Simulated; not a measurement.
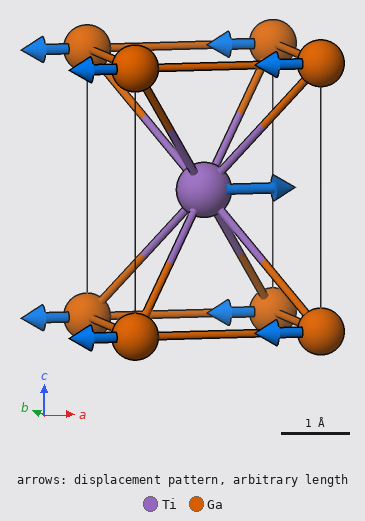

Phonons of a crystal of TiGa, space group P4/mmm (No. 123), at the zone centre. The optical levels lie at 188 (×2), 258 cm⁻¹. One mode is drawn. Displacements are drawn as blue arrows; their common scale and sign are arbitrary. Style: ball-and-stick. Shown: the cell of the calculation, slightly off an axis.

The calculation used DFT PBE, scalar-relativistic, plane waves, PAW. Settings: plane-wave cutoff 420 eV; k-point mesh 20 × 20 × 14; occupations fermi dirac; smearing width 0.15 eV; no spin polarisation.

The frequencies depend somewhat on the k-mesh and the smearing.

**To which level does it belong?**

The level at 188 cm⁻¹. This is the E_u mode (doubly degenerate; one member of the set is drawn), the lowest optical level, infrared-active by symmetry. The Ti sublattice moves against the Ga sublattice, along a; the kinetic energy is shared as Ti 59 %, Ga 41 %. In this calculation the crystal has no gap, so free carriers would screen its infrared response.

Time and hardware: the PBE phonon run behind this took 5.5 min (wall time) on one thread of AMD EPYC (Zen 3), with a peak memory of 1.8 GiB. The host was shared, so the time is rough. The program was a development build.
